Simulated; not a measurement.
## Run report: Ga15As17, geometry relaxation (part 3 of 3)

Ga15As17 (defect cell, 32 atoms in the cell); DFT PBE, scalar-relativistic, plane waves, PAW, no spin polarisation; cutoff 420 eV, 2×2×2 k-mesh, Gaussian smearing of 0.02 eV. The structure derives from an entry of the Crystallography Open Database.

### Output, continued
```
--- Relaxed structure (4 steps of the walk, 4 accepted, 0 SCFs on fresh bases) ---
  F+E_penalty+E_count = -139308.83015090 eV   max|allowed force component| = 8.157e-3 eV/Å
  atoms:
    - { symbol: As, position: [0.24951049449597007, 0.5001610100030899, 0.2499465970546929] }
    - { symbol: Ga, position: [-0.002528049351392784, 0.5001660635302926, 0.5015504240438923] }
    - { symbol: Ga, position: [0.5010949810801054, 0.24804341117513484, 0.2501957973538685] }
    - { symbol: Ga, position: [0.24962422899160744, 0.24801797844174608, 0.5014920746279579] }
    - { symbol: Ga, position: [-0.0021008541285628124, 0.2485494798945377, 0.7462156139546576] }
    - { symbol: Ga, position: [0.7496489160628291, 0.5003320494125499, 0.7502244151022572] }
    - { symbol: Ga, position: [0.5009707041539055, 0.5002172343302431, -0.0018845380221279512] }
    - { symbol: Ga, position: [-0.00263324106806595, 0.751534854217472, 0.2500404387001319] }
    - { symbol: Ga, position: [0.7494278131152016, 0.0001537457445798529, 0.24993148110693533] }
    - { symbol: Ga, position: [0.5017740449678386, 0.0038729643662355645, 0.502282763379146] }
    - { symbol: Ga, position: [0.24963772596231337, 0.0004516550020585708, 0.7500954096047662] }
    - { symbol: Ga, position: [-0.001859622680027958, -0.0034616398160827446, -0.0012363773543000859] }
    - { symbol: Ga, position: [0.7460520055419144, 0.24869538984896108, -0.0013963193807172425] }
    - { symbol: Ga, position: [0.7532231198855284, 0.7522604054351618, 0.5022659738320054] }
    - { symbol: Ga, position: [0.5018469215417345, 0.7523661673340433, 0.7538049440872426] }
    - { symbol: Ga, position: [0.24956199874573154, 0.7517477160330939, -0.001978527432691335] }
    - { symbol: As, position: [0.24962781094243588, 0.7637687073094148, 0.2501841113271316] }
    - { symbol: As, position: [0.0014381626616177118, 0.7510556663175245, 0.5009609395268902] }
    - { symbol: As, position: [0.5129379910250347, 0.500167878020369, 0.2502409115902545] }
    - { symbol: As, position: [0.24968500600332239, 0.5001765815840659, 0.5133640832680356] }
    - { symbol: As, position: [-0.001159483763160385, 0.5002042049617327, 0.7510895061028046] }
    - { symbol: As, position: [0.7486920366859351, 0.7484664434386945, 0.7492013734041412] }
    - { symbol: As, position: [0.5002594315173629, 0.7509185753965081, 0.0018210047031867876] }
    - { symbol: As, position: [-0.0012791882139679828, 0.0010550285299326112, 0.25013234042480487] }
    - { symbol: As, position: [0.750534141576596, 0.24940491332950906, 0.25005025470619435] }
    - { symbol: As, position: [0.5005315688440977, 0.2520706376981646, 0.5010516937742882] }
    - { symbol: As, position: [0.24956455241793735, 0.2495748842788496, 0.7510356782138374] }
    - { symbol: As, position: [-0.013847773357165735, 0.2366234075006548, -0.013456730090186678] }
    - { symbol: As, position: [0.7504246979080882, 0.5001245319532096, -0.0006480845211191272] }
    - { symbol: As, position: [0.7484575711920761, -0.0009587563948704192, 0.49810765864698237] }
    - { symbol: As, position: [0.4978370611553795, -0.0007593637253574259, 0.7491574634700492] }
    - { symbol: As, position: [0.2495950832877793, 0.0012316632484799944, -0.0007408044050130902] }
```

### Trajectory as extended XYZ (Å, eV, eV/Å), 4 frames, from step=1 to step=4
```
32
Lattice="-5.7454 -5.7454 5.7454 5.7454 -5.7454 -5.7454 5.7454 5.7454 5.7454" Properties=species:S:1:pos:R:3:forces:R:3 step=1 energy=-139308.45770
As    2.8769   -2.9511    0.0407    0.2953   0.8226  -0.9202
Ga    5.7454    0.0000    0.0000    0.2248   0.2350  -0.3047
Ga    0.0000   -2.8727    2.8727   -0.1396   0.1537   0.1963
Ga    2.8727    0.0000    2.8727   -0.0482   0.0025  -0.0494
Ga    5.7454    2.8727    2.8727    0.1011   0.0730   0.0497
Ga    2.8727   -2.8727    5.7454   -0.0013   0.0055  -0.0557
Ga    0.0000   -5.7454    0.0000    0.1470   0.1449   0.1429
Ga    5.7454   -2.8727   -2.8727    0.2173   0.1991  -0.2177
Ga   -2.8727   -2.8727    5.7454   -0.0024  -0.0434   0.0099
Ga    0.0000    0.0000    5.7454    0.0202   0.0233  -0.0773
Ga    2.8727    2.8727    5.7454   -0.0163   0.0053   0.0101
Ga    0.0000    0.0000    0.0000    0.1071  -0.0229  -0.0754
Ga   -2.8727   -5.7454    2.8727    0.3019   0.2756  -0.2643
Ga    2.8727   -5.7454    2.8727    0.1059  -0.1015   0.1593
Ga    5.7454   -2.8727    2.8727   -0.1323   0.1176  -0.1663
Ga    2.8727   -5.7454   -2.8727   -0.0737  -0.0787  -0.1036
As    4.3545   -4.3260   -1.5138    0.3728  -0.6698   0.0023
As    7.1817   -1.4363   -1.4363   -0.0054  -0.0146   0.0015
As    1.4781   -4.2591    1.4919   -1.2019  -1.2687   0.5710
As    4.3130   -1.3860    1.3762    0.3756  -0.0052   1.0779
As    7.1817    1.4363    1.4363    0.0036  -0.0008   0.0183
As    4.3090   -4.3090    4.3090   -0.0192   0.0330   0.0015
As    1.4363   -7.1817   -1.4363    0.0470   0.0633   0.0231
As    1.4363    1.4363    1.4363    0.0295   0.0322  -0.0242
As   -1.4363   -4.3090    4.3090    0.0147   0.0337  -0.0304
As    1.4363   -1.4363    4.3090    0.0524  -0.0279   0.0200
As    4.3090    1.4363    4.3090    0.0670   0.0493   0.0313
As    1.4718   -1.3820   -1.4903   -0.8373  -0.0999   0.1453
As   -1.4363   -7.1817    1.4363    0.0308   0.0335   0.0168
As   -1.4363   -1.4363    7.1817   -0.0501   0.0450  -0.0594
As    1.4363    1.4363    7.1817   -0.0175   0.0500  -0.0483
As   -1.4363   -1.4363    1.4363    0.0312  -0.0647  -0.0799
32
Lattice="-5.7454 -5.7454 5.7454 5.7454 -5.7454 -5.7454 5.7454 5.7454 5.7454" Properties=species:S:1:pos:R:3:forces:R:3 step=2 energy=-139308.81285
As    2.8527   -2.8870    0.0035    0.2044   0.1272  -0.2094
Ga    5.7568    0.0097    0.0017   -0.0011   0.0210  -0.0111
Ga   -0.0212   -2.8665    2.9010    0.0395   0.0153  -0.0421
Ga    2.8670    0.0277    2.8986    0.0821  -0.0190  -0.0239
Ga    5.7267    2.8767    2.8364   -0.0074   0.0440  -0.0076
Ga    2.8845   -2.8694    5.7507    0.0145  -0.0082   0.0168
Ga   -0.0094   -5.7598   -0.0120    0.0389   0.0494   0.0502
Ga    5.7697   -2.8690   -2.8948   -0.0145   0.0239  -0.0139
Ga   -2.8661   -2.8745    5.7364    0.0145   0.0406  -0.0115
Ga    0.0400   -0.0267    5.7463   -0.0389   0.0148  -0.0211
Ga    2.8747    2.8728    5.7362    0.0299  -0.0086  -0.0105
Ga   -0.0179    0.0380    0.0085   -0.0102  -0.0137  -0.0350
Ga   -2.8811   -5.7255    2.8561    0.0608   0.0433  -0.0528
Ga    2.8724   -5.7682    2.8991    0.0182   0.0462  -0.0397
Ga    5.7737   -2.8784    2.8970   -0.0180   0.0519  -0.0069
Ga    2.8860   -5.7698   -2.9078    0.0380   0.0079  -0.0050
As    4.4141   -4.4043   -1.5275   -0.1277   0.0460   0.0862
As    7.1739   -1.4452   -1.4273    0.0448  -0.0102   0.0169
As    1.3764   -4.3615    1.5099   -0.1130  -0.1598   0.0773
As    4.3745   -1.3743    1.5141   -0.0588  -0.0030   0.0210
As    7.1924    1.4389    1.4347    0.0309   0.0464  -0.0185
As    4.3004   -4.2963    4.3045   -0.0038   0.0064   0.0504
As    1.4598   -7.1679   -1.4349   -0.0281  -0.0931   0.0122
As    1.4543    1.4450    1.4275    0.0036  -0.0119  -0.0250
As   -1.4408   -4.3166    4.3108   -0.0403   0.0090   0.0597
As    1.4599   -1.4517    4.3081   -0.0265   0.0050   0.0255
As    4.3277    1.4546    4.3118   -0.1009  -0.0272  -0.0020
As    1.3406   -1.3386   -1.5217    0.0272  -0.1151   0.0801
As   -1.4330   -7.1735    1.4433   -0.0592  -0.0754  -0.0390
As   -1.4500   -1.4214    7.1612    0.0211  -0.0787   0.0213
As    1.4365    1.4520    7.1671    0.0466  -0.0130   0.0057
As   -1.4199   -1.4546    1.4109   -0.0662   0.0379   0.0522
32
Lattice="-5.7454 -5.7454 5.7454 5.7454 -5.7454 -5.7454 5.7454 5.7454 5.7454" Properties=species:S:1:pos:R:3:forces:R:3 step=3 energy=-139308.83015
As    2.8761   -2.8711   -0.0040    0.0033   0.0001  -0.0001
Ga    5.7698    0.0225   -0.0066   -0.0009  -0.0045   0.0044
Ga   -0.0164   -2.8666    2.8914   -0.0014  -0.0002  -0.0034
Ga    2.8720    0.0221    2.8905    0.0031  -0.0010  -0.0022
Ga    5.7274    2.8714    2.8472    0.0037   0.0032   0.0039
Ga    2.8779   -2.8713    5.7427   -0.0030   0.0018   0.0058
Ga   -0.0152   -5.7630   -0.0065   -0.0015  -0.0015   0.0026
Ga    5.7696   -2.8661   -2.8964    0.0025  -0.0023   0.0018
Ga   -2.8689   -2.8707    5.7408   -0.0014  -0.0014   0.0049
Ga    0.0252   -0.0193    5.7464    0.0012   0.0021  -0.0005
Ga    2.8779    2.8727    5.7413   -0.0030   0.0038   0.0039
Ga   -0.0163    0.0235    0.0021   -0.0008  -0.0045  -0.0036
Ga   -2.8655   -5.7232    2.8495   -0.0025   0.0001  -0.0007
Ga    2.8802   -5.7639    2.8912   -0.0004  -0.0033  -0.0013
Ga    5.7702   -2.8750    2.8916   -0.0023   0.0049  -0.0082
Ga    2.8739   -5.7643   -2.8966    0.0014  -0.0006  -0.0017
As    4.3913   -4.3849   -1.5165   -0.0010   0.0007  -0.0024
As    7.1851   -1.4452   -1.4286   -0.0015   0.0026  -0.0008
As    1.3644   -4.3830    1.5111   -0.0038  -0.0018   0.0011
As    4.3886   -1.3588    1.5103    0.0065   0.0030   0.0007
As    7.1958    1.4481    1.4348    0.0017   0.0020  -0.0031
As    4.3032   -4.2973    4.3057    0.0025  -0.0022  -0.0012
As    1.4506   -7.1780   -1.4297   -0.0005  -0.0016   0.0000
As    1.4505    1.4384    1.4237    0.0020  -0.0016  -0.0009
As   -1.4425   -4.3084    4.3158    0.0018  -0.0016   0.0009
As    1.4512   -1.4453    4.3062   -0.0032   0.0025  -0.0028
As    4.3150    1.4472    4.3149   -0.0019   0.0019   0.0005
As    1.3617   -1.3572   -1.5164   -0.0009   0.0017  -0.0032
As   -1.4418   -7.1886    1.4343   -0.0025  -0.0034  -0.0015
As   -1.4439   -1.4328    7.1675    0.0023  -0.0003   0.0041
As    1.4396    1.4483    7.1688   -0.0007   0.0001   0.0000
As   -1.4312   -1.4454    1.4227    0.0011   0.0014   0.0030
32
Lattice="-5.7454 -5.7454 5.7454 5.7454 -5.7454 -5.7454 5.7454 5.7454 5.7454" Properties=species:S:1:pos:R:3:forces:R:3 step=4 energy=-139308.83015
As    2.8761   -2.8711   -0.0040    0.0034   0.0001  -0.0001
Ga    5.7698    0.0225   -0.0066   -0.0009  -0.0045   0.0045
Ga   -0.0164   -2.8666    2.8914   -0.0014  -0.0001  -0.0033
Ga    2.8720    0.0221    2.8905    0.0031  -0.0010  -0.0022
Ga    5.7274    2.8714    2.8472    0.0037   0.0032   0.0039
Ga    2.8779   -2.8713    5.7427   -0.0030   0.0018   0.0058
Ga   -0.0152   -5.7630   -0.0065   -0.0015  -0.0015   0.0025
Ga    5.7696   -2.8661   -2.8964    0.0025  -0.0024   0.0018
Ga   -2.8689   -2.8707    5.7408   -0.0014  -0.0014   0.0049
Ga    0.0252   -0.0193    5.7464    0.0012   0.0021  -0.0005
Ga    2.8779    2.8727    5.7413   -0.0030   0.0038   0.0039
Ga   -0.0163    0.0235    0.0021   -0.0008  -0.0045  -0.0036
Ga   -2.8655   -5.7232    2.8495   -0.0026   0.0001  -0.0007
Ga    2.8802   -5.7639    2.8912   -0.0003  -0.0034  -0.0013
Ga    5.7702   -2.8750    2.8916   -0.0023   0.0049  -0.0082
Ga    2.8739   -5.7643   -2.8966    0.0014  -0.0006  -0.0017
As    4.3913   -4.3849   -1.5165   -0.0010   0.0007  -0.0024
As    7.1851   -1.4452   -1.4286   -0.0015   0.0026  -0.0008
As    1.3644   -4.3830    1.5111   -0.0038  -0.0018   0.0011
As    4.3886   -1.3588    1.5103    0.0065   0.0030   0.0007
As    7.1958    1.4481    1.4348    0.0017   0.0020  -0.0031
As    4.3032   -4.2973    4.3057    0.0025  -0.0022  -0.0012
As    1.4506   -7.1780   -1.4297   -0.0005  -0.0016   0.0001
As    1.4505    1.4384    1.4237    0.0020  -0.0016  -0.0009
As   -1.4425   -4.3084    4.3158    0.0018  -0.0016   0.0009
As    1.4512   -1.4453    4.3062   -0.0033   0.0025  -0.0028
As    4.3150    1.4472    4.3149   -0.0019   0.0019   0.0005
As    1.3617   -1.3572   -1.5164   -0.0009   0.0017  -0.0032
As   -1.4418   -7.1886    1.4343   -0.0025  -0.0035  -0.0015
As   -1.4439   -1.4328    7.1675    0.0023  -0.0003   0.0041
As    1.4396    1.4483    7.1688   -0.0007   0.0001   0.0000
As   -1.4312   -1.4454    1.4227    0.0011   0.0014   0.0030
```

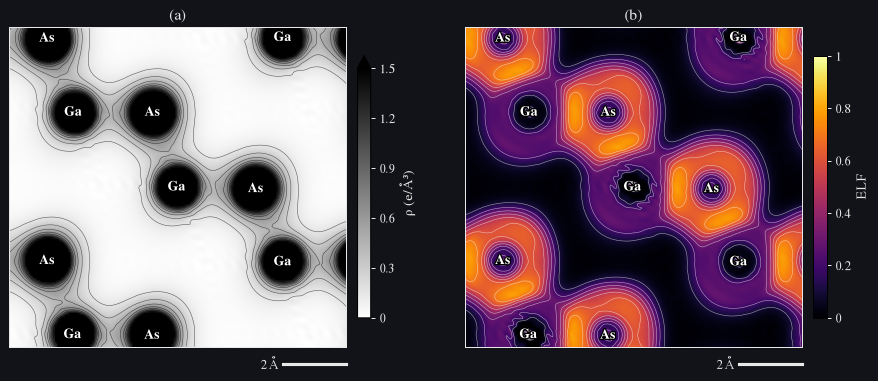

Fig. 1: (a) valence electron density; (b) electron localisation function on the (100) plane of the calculation cell. Atoms in the plane: Ga and As. The density dies away to nearly zero in the voids. The strong features right at Ga lie inside the PAW spheres (semicore, d or f shells) and say nothing about bonding. The plotted fields are those of the smooth pseudo-waves, so they aren't physical inside the PAW spheres.

A run of the PBE relaxation behind this (32 atoms in its input) took 75 s of wall time on 8 threads of Intel Xeon Platinum 8259CL (Skylake/Cascade Lake), with a peak memory of 3.9 GiB. The command was `dft run input.yaml --threads 8 --pin off --max-ram 22528MiB --backend cpu --events-out ev --progress --plain --runs-dir out`. The host was shared, so the time is rough. The program was a development build.
